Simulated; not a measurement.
## Mending a geometry relaxation on Ru

System: Ru (P6₃/mmc, 2 atoms in the cell).
Method of run 1: DFT, r2SCAN, plane waves, PAW.

The structure derives from an entry of the Crystallography Open Database. Text and figures count atoms from 1; the logs count them from 0 in places.

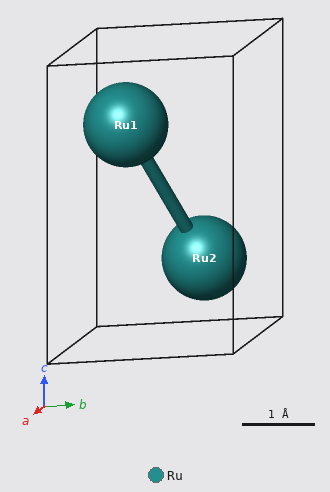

Figure 1. The starting structure (ball-and-stick view of the cell of the calculation, seen slightly off an axis; atoms are numbered from 1 in the order of the input). An atom can appear more than once, as a periodic image.

**Input, run 1**
```yaml
crystal:
  lattice:
    - [2.7058, 0.0, 0.0]
    - [-1.3529, 2.3432915376, 0.0]
    - [0.0, 0.0, 4.2819]
  atoms:
    - { symbol: Ru, position: [0.6666666667, 0.3333333333, 0.75] }
    - { symbol: Ru, position: [0.3333333333, 0.6666666667, 0.25] }
hamiltonian:
  xc: r2scan
  pseudopotentials: { kind: paw }
kpoints:
  mp_grid: { grid: [11, 11, 6] }
scf:
  max_iter: 100
output:
  forces: true
  stress: true
  eigenvalues: true
relax:
  f_tol: 0.01
  max_steps: 40
  cell: { stress_tol: 0.05 }
```

Command:
```bash
dft run input.yaml --threads 2 --pin off --max-ram 5632MiB --backend cpu --events-out ev --progress --plain --runs-dir out
```

Hardware: 2 threads of Arm Neoverse V1, 112 GiB of memory available, shared host.

**Output (run 1)**
```
Error: YAML parse error: `scf.occupations.method` is required: fixed only where the cell keeps a band gap throughout the run, explicit beside scf.occupations.values (under evaluate: without them), else a smearing such as fermi_dirac (scf.occupations.width is optional; its entry in the input reference gives the default)
```

Q: Diagnose this run and give a change of the input that cures it.

A: A setting was made wrong on purpose: no occupation method (`scf.occupations`). The program refused the input: “YAML parse error: `scf.occupations.method` is required: fixed only where the cell keeps a band gap throughout the run, explicit beside scf.occupations.values (under evaluate: without them), else a smearing such as fermi_dirac (scf.occupations.width is optional; its entry in the input reference gives the default)”

A run of the same system that converges differs from this input as follows (lines with − go, lines with + come):
```diff
-  max_iter: 100
+  occupations: { method: fermi_dirac, width: 0.05 }
```

**Output, shortened to warnings, some set-up lines, iterations and results (run 2)**
```
Basis set: ecut = 500 eV, 687 PW (Γ), exchange–correlation on 80×80×128 points (64 copies of the dense FFT grid, shifted against one another)
Symmetry: 24 space group operations
k-points: 64 of 726
Initial density: superposition of atomic densities (neutral atoms: chi_scale 0, normalization atom), corrected by the library's trained network
[...]
SCF iter   1: F=—  HF=-11781.380881 eV  |F-HF|=—  |Δ(HF+E_count)|=         —  Δρ=1.09e-2  dr2=9.90e-3  dr2_τ=1.42e-2  ethr=1.77e-3  ⟨swp⟩=5.1  Hψ=5244  notcnv=0
SCF iter   2: F=—  HF=-11781.402568 eV  |F-HF|=—  |Δ(HF+E_count)|=   2.17e-2  Δρ=6.08e-3  dr2=2.47e-3  dr2_τ=2.01e-4  ethr=3.09e-5  ⟨swp⟩=2.0  Hψ=3063  notcnv=0  defer=3
SCF iter   3: F=—  HF=-11781.405727 eV  |F-HF|=—  |Δ(HF+E_count)|=   3.16e-3  Δρ=1.26e-3  dr2=2.56e-4  dr2_τ=4.53e-5  ethr=7.73e-6  ⟨swp⟩=2.0  Hψ=1955  notcnv=0  defer=3
SCF iter   4: F=—  HF=-11781.405845 eV  |F-HF|=—  |Δ(HF+E_count)|=   1.18e-4  Δρ=2.78e-4  dr2=1.01e-5  dr2_τ=2.08e-6  ethr=8.00e-7  ⟨swp⟩=2.2  Hψ=2157  notcnv=0  defer=3
SCF iter   5: F=—  HF=-11781.405882 eV  |F-HF|=—  |Δ(HF+E_count)|=   3.63e-5  Δρ=7.10e-5  dr2=3.77e-7  dr2_τ=1.24e-7  ethr=3.16e-8  ⟨swp⟩=2.0  Hψ=2281  notcnv=0  defer=3
[... 31 lines ...]
SCF iter   3: F=—  HF=-11781.407018 eV  |F-HF|=—  |Δ(HF+E_count)|=   1.04e-8  Δρ=5.25e-6  dr2=1.61e-9  dr2_τ=3.63e-10  ethr=3.00e-11  ⟨swp⟩=2.1  Hψ=1842  notcnv=0
SCF iter   4: F=—  HF=-11781.407018 eV  |F-HF|=—  |Δ(HF+E_count)|=   2.64e-9  Δρ=4.36e-7  dr2=2.11e-11  dr2_τ=4.75e-12  ethr=5.05e-12  ⟨swp⟩=2.1  Hψ=2140  notcnv=0
SCF iter   5: F=-11781.407018 eV  HF=-11781.407018 eV  |F-HF|=5.46e-12  |Δ(HF+E_count)|=  1.64e-11  Δρ=1.20e-7  dr2=7.61e-13  dr2_τ=3.22e-13  ethr=1.00e-12  ⟨swp⟩=5.5  …
SCF 5 converged in 5 iterations: F = -11781.407018 eV  dr2 = 7.61e-13
relax step   5: F+E_penalty+E_count = -11781.40701835 eV  Δ(F+E_penalty+E_count) = +9.603e-5 eV  max|allowed force component| = 3.469e-17 eV/Å  Δτ_max = 0.0000 Å  P = +0.000 …
basis re-selected at this cell: Δ(F+E_penalty+E_count) = +9.603e-5 eV, ΔP = -0.004 GPa vs the last step (what re-selecting the basis moved, of the pressure what is left beyond the Pulay correction that the steps carried, after the strain that the cell walked since its last selection, with what the …
SCF converged after 5 iterations
Free energy (F): -11781.407018 eV
Harris-Foulkes:  -11781.407018 eV  (|F-HF|=5.46e-12)
Internal energy: -11781.391167 eV  (E = F + TS)
E sigma→0 (E₀):  -11781.399093 eV
Entropy (-TS):   -0.015851 eV (-7.926 meV/atom)
Fermi energy:    23.497025 eV
--- Per-component energies (eV) ---
  E_band       = -133.038128
  E_kinetic    = 1028.672725
  E_local      = -2500.690939  (includes V_loc(G=0)·N_el)
  E_nonlocal   = 685.627080
  E_hartree    = 803.282016
  E_xc         = -368.662599
  E_vxc        = -534.110649  (∫ρ·V_xc dr)
  E_paw        = -6957.731279  (= ΣΔE_a)
  E_vpaw       = -456.685156  (= ΣTr[D̂ρ^β])
  E_aug_tail   = 0.000200  (compensation charges beyond the density's cutoff)
  E_vtau       = 37.584577  (kinetic-family band-sum trace: ∫τ·v_τ [+ j·A + Jᵃ·Aᵃ] dr)
  E_ewald      = -4471.266461
  E_core_change = -0.621911  (= ΣΔE_core)
  E_smearing   = -0.015851  (= −TS)
  E_closure    = 0.000000  (closes the sum)
  Σ components = -11781.407018   (vs F -11781.407018, Δ=0.00e0)
--- Forces (eV/Å), atoms counted from 1 ---
  atom   1  Ru     0.00000000    -0.00000000     0.00000000
  atom   2  Ru     0.00000000     0.00000000    -0.00000000
  max |Σ_I F_I| component: 1.85e-17 eV/Å
--- Stress (GPa, compression-positive) ---
        0.002645       0.000000       0.000000
        0.000000       0.002645       0.000000
        0.000000       0.000000      -0.004780
  P = ⅓ Tr σ = 0.0002 GPa (0.002 kbar)
--- Relaxed structure (4 steps of the walk, 3 accepted, 1 SCFs on fresh bases) ---
  F+E_penalty+E_count = -11781.40701835 eV   max|allowed force component| = 3.469e-17 eV/Å   (the final SCF, on the basis selected at the relaxed cell)
  cell:  # Å, volume = 26.9877 Å³
    - [2.7021436368817104, -4.623654753106599e-33, 0.0]
    - [-1.3510718184408552, 2.3401250342140347, -1.9993135047351976e-19]
    - [9.146106182625238e-35, -3.653348445395261e-19, 4.267942293722232]
  atoms:
    - { symbol: Ru, position: [0.6666666666666665, 0.33333333333333337, 0.75] }
[...]
```

**The two runs side by side**

| quantity | run 1 | run 2 |
| --- | --- | --- |
| outcome | refused | converged |
| free energy per atom (eV) | – | −5890.7035 |
| gap on the mesh (eV) | – | 0.00 |
| pressure (GPa) | – | 0.00 |
| volume per atom (Å³) | – | 13.49 |
| largest force (eV/Å) | – | 0.000 |
| SCF iterations | – | 31 |
| irreducible k-points | – | 64 |
